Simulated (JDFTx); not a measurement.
# Electronic-structure run of BaH$_{2}$

BaH$_{2}$ (P6₃/mmc, 6 atoms in the cell), computed with Kohn-Sham DFT of a periodic cell, r2SCAN, SG15-PBE-1.2, no spin polarisation (JDFTx 1.7.0 (patched build)).

The structure derives from a Materials Project entry.

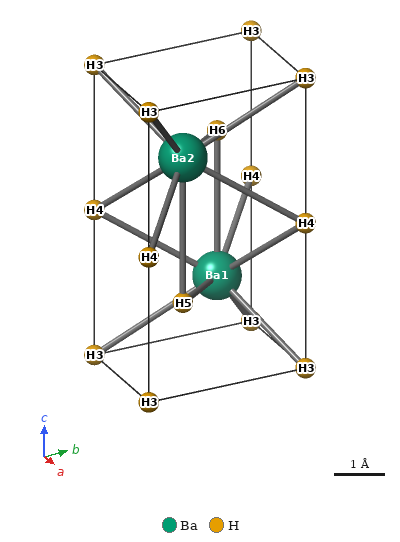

**Figure 1.** The structure as given in the input (ball-and-stick view of the cell of the calculation, seen slightly off an axis; atoms are numbered from 1 in the order of the input). An atom can appear more than once, as a periodic image.

### The input
```
lattice \
    8.4320053101    -4.2160026551     0.0000000000 \
    0.0000000000     7.3023308035     0.0000000000 \
    0.0000000000     0.0000000000    11.4428445996
coords-type Lattice
ion Ba     0.3333333333     0.6666666667     0.2500000000 1
ion Ba     0.6666666667     0.3333333333     0.7500000000 1
ion H      0.0000000000     0.0000000000     0.0000000000 1
ion H      0.0000000000     0.0000000000     0.5000000000 1
ion H      0.6666666667     0.3333333333     0.2500000000 1
ion H      0.3333333333     0.6666666667     0.7500000000 1

ion-species pseudo/Ba.upf
ion-species pseudo/H.upf
elec-cutoff 40 320
elec-ex-corr mgga-x-r2scan mgga-c-r2scan
elec-smearing Fermi 0.0018374661
elec-n-bands 18
electronic-minimize nIterations 30 energyDiffThreshold 1e-06
davidson-band-ratio 1.3
forces-output-coords Cartesian
include path.kpoints
symmetries none
fix-electron-density run.$VAR

dump-name bands.$VAR
dump End Ecomponents EigStats BandEigs Kpoints Forces
```

### File path.kpoints
```
kpoint +0.0000000000 +0.0000000000 +0.0000000000 0.020000000000
kpoint +0.0833333333 +0.0000000000 +0.0000000000 0.020000000000
kpoint +0.1666666667 +0.0000000000 +0.0000000000 0.020000000000
kpoint +0.2500000000 +0.0000000000 +0.0000000000 0.020000000000
kpoint +0.3333333333 +0.0000000000 +0.0000000000 0.020000000000
kpoint +0.4166666667 +0.0000000000 +0.0000000000 0.020000000000
kpoint +0.5000000000 +0.0000000000 +0.0000000000 0.020000000000
kpoint +0.4444444444 +0.1111111111 +0.0000000000 0.020000000000
kpoint +0.3888888889 +0.2222222222 +0.0000000000 0.020000000000
kpoint +0.3333333333 +0.3333333333 +0.0000000000 0.020000000000
kpoint +0.2857142857 +0.2857142857 +0.0000000000 0.020000000000
kpoint +0.2380952381 +0.2380952381 +0.0000000000 0.020000000000
kpoint +0.1904761905 +0.1904761905 +0.0000000000 0.020000000000
kpoint +0.1428571429 +0.1428571429 +0.0000000000 0.020000000000
kpoint +0.0952380952 +0.0952380952 +0.0000000000 0.020000000000
kpoint +0.0476190476 +0.0476190476 +0.0000000000 0.020000000000
kpoint +0.0000000000 +0.0000000000 +0.0000000000 0.020000000000
kpoint +0.0000000000 +0.0000000000 +0.1250000000 0.020000000000
kpoint +0.0000000000 +0.0000000000 +0.2500000000 0.020000000000
kpoint +0.0000000000 +0.0000000000 +0.3750000000 0.020000000000
kpoint +0.0000000000 +0.0000000000 +0.5000000000 0.020000000000
kpoint +0.0833333333 +0.0000000000 +0.5000000000 0.020000000000
kpoint +0.1666666667 +0.0000000000 +0.5000000000 0.020000000000
kpoint +0.2500000000 +0.0000000000 +0.5000000000 0.020000000000
kpoint +0.3333333333 +0.0000000000 +0.5000000000 0.020000000000
kpoint +0.4166666667 +0.0000000000 +0.5000000000 0.020000000000
kpoint +0.5000000000 +0.0000000000 +0.5000000000 0.020000000000
kpoint +0.4583333333 +0.0833333333 +0.5000000000 0.020000000000
kpoint +0.4166666667 +0.1666666667 +0.5000000000 0.020000000000
kpoint +0.3750000000 +0.2500000000 +0.5000000000 0.020000000000
kpoint +0.3333333333 +0.3333333333 +0.5000000000 0.020000000000
kpoint +0.2916666667 +0.2916666667 +0.5000000000 0.020000000000
kpoint +0.2500000000 +0.2500000000 +0.5000000000 0.020000000000
kpoint +0.2083333333 +0.2083333333 +0.5000000000 0.020000000000
kpoint +0.1666666667 +0.1666666667 +0.5000000000 0.020000000000
kpoint +0.1250000000 +0.1250000000 +0.5000000000 0.020000000000
kpoint +0.0833333333 +0.0833333333 +0.5000000000 0.020000000000
kpoint +0.0416666667 +0.0416666667 +0.5000000000 0.020000000000
kpoint +0.0000000000 +0.0000000000 +0.5000000000 0.020000000000
kpoint +0.5000000000 +0.0000000000 +0.5000000000 0.020000000000
kpoint +0.5000000000 +0.0000000000 +0.4000000000 0.020000000000
kpoint +0.5000000000 +0.0000000000 +0.3000000000 0.020000000000
kpoint +0.5000000000 +0.0000000000 +0.2000000000 0.020000000000
kpoint +0.5000000000 +0.0000000000 +0.1000000000 0.020000000000
kpoint +0.5000000000 +0.0000000000 +0.0000000000 0.020000000000
kpoint +0.3333333333 +0.3333333333 +0.0000000000 0.020000000000
kpoint +0.3333333333 +0.3333333333 +0.1250000000 0.020000000000
kpoint +0.3333333333 +0.3333333333 +0.2500000000 0.020000000000
kpoint +0.3333333333 +0.3333333333 +0.3750000000 0.020000000000
kpoint +0.3333333333 +0.3333333333 +0.5000000000 0.020000000000
```

Machine: 2 threads of AMD EPYC (Zen 5), 32 GiB of memory available, shared host.

Run as:
```bash
jdftx -c 2 -i bands.in -o bands.out
```

### What the program printed
```
*************** JDFTx 1.7.0 (patched build) ***************

Input parsed successfully to the following command list (including defaults):
[... the input with its defaults ...]

---------- Initializing the Grid ----------
R =
[      8.43201       -4.216            0  ]
[            0      7.30233            0  ]
[            0            0      11.4428  ]
unit cell volume = 704.574
G =
[   0.745159   0.430218         -0  ]
[          0   0.860436          0  ]
[          0         -0   0.549093  ]
Minimum fftbox size, Smin = [  68  68  96  ]
Chosen fftbox size, S = [  70  70  96  ]

---------- Initializing tighter grid for wavefunction operations ----------
R =
[      8.43201       -4.216            0  ]
[            0      7.30233            0  ]
[            0            0      11.4428  ]
unit cell volume = 704.574
G =
[   0.745159   0.430218         -0  ]
[          0   0.860436          0  ]
[          0         -0   0.549093  ]
Minimum fftbox size, Smin = [  52  52  68  ]
Chosen fftbox size, S = [  54  54  70  ]

---------- Exchange Correlation functional ----------
Initialized LibXC exchange functional 'Re-regularized SCAN exchange by Furness et al'
Initialized LibXC correlation functional 'Re-regularized SCAN correlation by Furness et al'

---------- Setting up pseudopotentials ----------
Width of ionic core gaussian charges (only for fluid interactions / plotting) set to 0

Reading pseudopotential file 'pseudo/Ba.upf':
  'Ba' pseudopotential, 'PBE' functional
  Generated using ONCVPSP code by D. R. Hamann
  10 valence electrons, 0 orbitals, 8 projectors, 602 radial grid points, with lMax = 3
  Core radius for overlap checks: 2.54 bohrs.

Reading pseudopotential file 'pseudo/H.upf':
  'H' pseudopotential, 'PBE' functional
  Generated using ONCVPSP code by D. R. Hamann
  1 valence electrons, 0 orbitals, 2 projectors, 602 radial grid points, with lMax = 0
  Core radius for overlap checks: 1.01 bohrs.

Initialized 2 species with 6 total atoms.

Folded 50 k-points by 1x1x1 to 50 k-points.

---------- Setting up k-points, bands, fillings ----------
No reducable k-points.
Computing the number of bands and number of electrons
Calculating initial fillings.
nElectrons:  24.000000   nBands: 18   nStates: 50

----- Setting up reduced wavefunction bases (one per k-point) -----
average nbasis = 8509.220 , ideal nbasis = 8513.543

---------- Setting up ewald sum ----------
Optimum gaussian width for ewald sums = 2.633462 bohr.
Real space sum over 1089 unit cells with max indices [  5  5  4  ]
Reciprocal space sum over 2873 terms with max indices [  6  6  8  ]

---------- Allocating electronic variables ----------
Reading n from file 'run.n' ... done
Reading tau from file 'run.tau' ... done
Initializing wave functions:  (No orbitals for LCAO)  bandwidth-limited random numbers

----------- Band structure minimization -------------
Minimization will be done independently for each quantum number.

---- Minimization of quantum number:     0  [ +0.0000000 +0.0000000 +0.0000000 ]  0.040000000 ----
BandDavidson: Iter:   0  Eband: +0.219324992248678
BandDavidson: Iter:   1  Eband: +0.029124464796228  dEband: -1.902005e-01
BandDavidson: Iter:   2  Eband: -0.005009091822162  dEband: -3.413356e-02
BandDavidson: Iter:   3  Eband: -0.009346534956613  dEband: -4.337443e-03
[... 1237 lines of inner loops ...]
BandDavidson: Iter:  20  Eband: -0.008674830275916  dEband: -1.144025e-06
BandDavidson: Iter:  21  Eband: -0.008675741182660  dEband: -9.109067e-07
BandDavidson: Converged (dEband<1.000000e-06)
	FillingsUpdate:  mu: +0.254973054  nElectrons: 24.000000

Dumping 'bands.eigStats' ...
	eMin: -0.810551 at state 0 ( [ +0.000000 +0.000000 +0.000000 ] spin 0 )
	HOMO: +0.214654 at state 0 ( [ +0.000000 +0.000000 +0.000000 ] spin 0 )
	mu  : +0.254973
	LUMO: +0.295943 at state 30 ( [ +0.333333 +0.333333 +0.500000 ] spin 0 )
	eMax: +0.468465 at state 40 ( [ +0.500000 +0.000000 +0.400000 ] spin 0 )
	HOMO-LUMO gap: +0.081289
	Optical gap  : +0.120513 at state 18 ( [ +0.000000 +0.000000 +0.250000 ] spin 0 )
Done!
```

### Results in brief

- outcome: converged
- space group (tolerance 0.01 Å): P6₃/mmc (194)
- electrons treated: 24
- gap on the band path: 2.21 eV
- wall time: 2.3 min (CPU time 4.3 min)
- peak memory: 0.22 GiB

### Remarks

Points of doubt noted for this run: coarse mesh; metagga forces on grid. The k-point mesh may be coarse for a cell of this size, so the results may not be converged.
